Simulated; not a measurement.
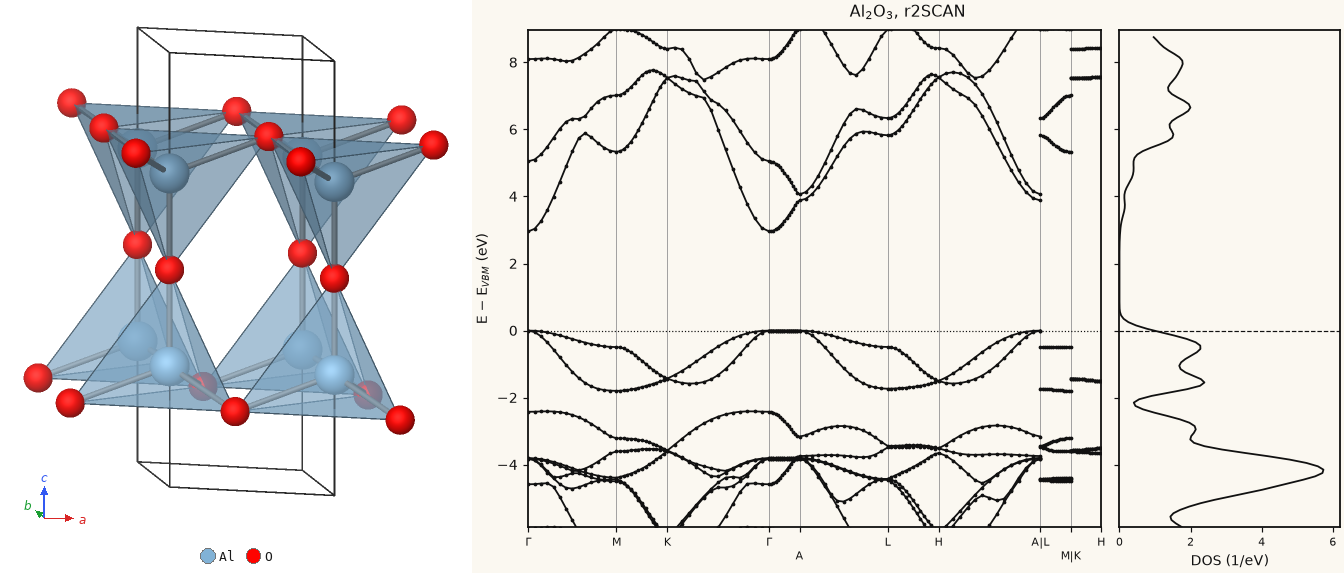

Band structure and density of states, beside the structure. Energies are counted from the top of the valence band. The DOS curve is built from the levels of the k mesh with Gaussians 0.55 eV wide, which also blur the band edges; ripples of that width can come from the mesh.

System: Al2O3, space group P-3m1 (No. 164), 5 atoms in the cell; a = 3.017 Å, c = 7.575 Å (hexagonal axes).

r2SCAN, built-in PAW, no spin polarisation, no spin-orbit coupling, 10×10×4 k mesh, 500 eV cutoff, Fermi-Dirac smearing of 0.05 eV.

What does the band structure say about the gap?

The material is gapped. The gap along this path is 2.96 eV and direct: both edges lie at Γ.

How much do the top valence band and the lowest conduction band disperse along the path?

The top valence band spans 1.5 eV and the lowest conduction band 4.6 eV.

What are the direct gaps at M, A and K?

The direct gaps are 5.82 eV at M, 3.88 eV at A and 8.97 eV at K.

Where is the tallest peak of the filled states in the window?

Within the window shown, the tallest peak of the filled states lies 4.1 eV under the valence-band top, at about 5.7 states per eV and cell.

The PAW data sets were made with another functional. LDA, GGA and most meta-GGA functionals understate gaps. The cell is at −6 GPa in this functional. The usual form of Al2O3 is corundum.

A run of the r2SCAN band structure behind this (5 atoms in its input) took 9.9 s (wall time) on one thread of Intel Xeon at 2.3 GHz. Launch command: `dft run input.yaml --threads 1 --pin off --max-ram 3584MiB --backend cpu --events-out ev --progress --plain --runs-dir out`. The host was shared, and the program was a development build.
